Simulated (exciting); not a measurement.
Input

```
<input>
  <title>HRh</title>
  <structure speciespath="./" tshift="false">
    <crystal scale="1">
      <basevect>0.000000000000 3.803033918195 3.803033918195</basevect>
      <basevect>3.803033918195 0.000000000000 3.803033918195</basevect>
      <basevect>3.803033918195 3.803033918195 0.000000000000</basevect>
    </crystal>
    <species speciesfile="Rh.xml" rmt="2.3">
      <atom coord="0.000000000000 0.000000000000 0.000000000000"/>
    </species>
    <species speciesfile="H.xml" rmt="1.1">
      <atom coord="0.500000000000 0.500000000000 0.500000000000"/>
    </species>
  </structure>
  <groundstate do="fromscratch" ngridk="11 11 11" rgkmax="5" gmaxvr="14" lmaxapw="10" lmaxmat="10" lmaxvr="8" xctype="GGA_PBE_SOL" stype="Gaussian" swidth="0.00073499" nempty="14" ValenceRelativity="zora" epsengy="1e-05" epspot="1e-05" maxscl="60" tforce="true" outputlevel="high"/>
  <properties>
    <chargedensityplot>
      <plot3d>
        <box grid="15 15 15">
          <origin coord="0 0 0"/>
          <point coord="1 0 0"/>
          <point coord="0 1 0"/>
          <point coord="0 0 1"/>
        </box>
      </plot3d>
    </chargedensityplot>
    <elfplot>
      <plot3d>
        <box grid="15 15 15">
          <origin coord="0 0 0"/>
          <point coord="1 0 0"/>
          <point coord="0 1 0"/>
          <point coord="0 0 1"/>
        </box>
      </plot3d>
    </elfplot>
    <exccplot>
      <plot3d>
        <box grid="15 15 15">
          <origin coord="0 0 0"/>
          <point coord="1 0 0"/>
          <point coord="0 1 0"/>
          <point coord="0 0 1"/>
        </box>
      </plot3d>
    </exccplot>
  </properties>
</input>
```

Command:

```sh
OMP_NUM_THREADS=1 exciting_smp
```

Below, planes, directions and counts refer to the conventional cell (a = 4.02 Å, b = 4.02 Å, c = 4.02 Å, α = 90.00°, β = 90.00°, γ = 90.00°).

Space group Fm-3m; a structure from a database of computed crystals, not necessarily the ambient phase.

The calculation used exciting sodium, Kohn-Sham DFT of a periodic cell, PBEsol, all-electron LAPW+lo, shipped species files.

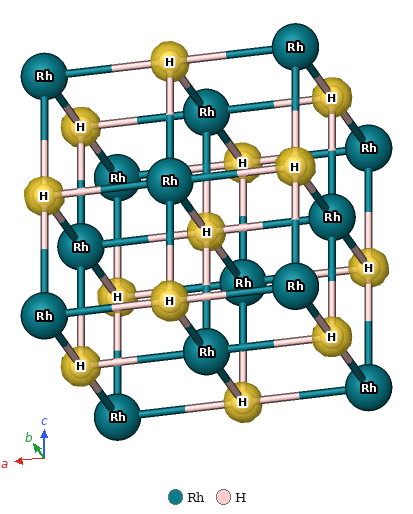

HRh. Isosurface of the ELF at 0.9 (yellow), seen at an oblique angle. Only the valence region is drawn (cores and ρ < 0.01 e/Å³ removed). Sticks mark near contacts.

**Identify the bonds, lone pairs and shells in this picture.**

The ELF exceeds this value in four regions around hydrogen nuclei, counted in one cell of 8 atoms. Any copies at cell faces, edges or corners count once. Along the contacts the grid gives the following. Rh–H (2.01 Å): the ELF climbs to about 1 towards the hydrogen.

Time and hardware: the PBEsol single point behind this (2 atoms in its input) took 36 s of wall time on one thread of AMD EPYC 9R45 (Zen 5). The host was shared with other jobs.
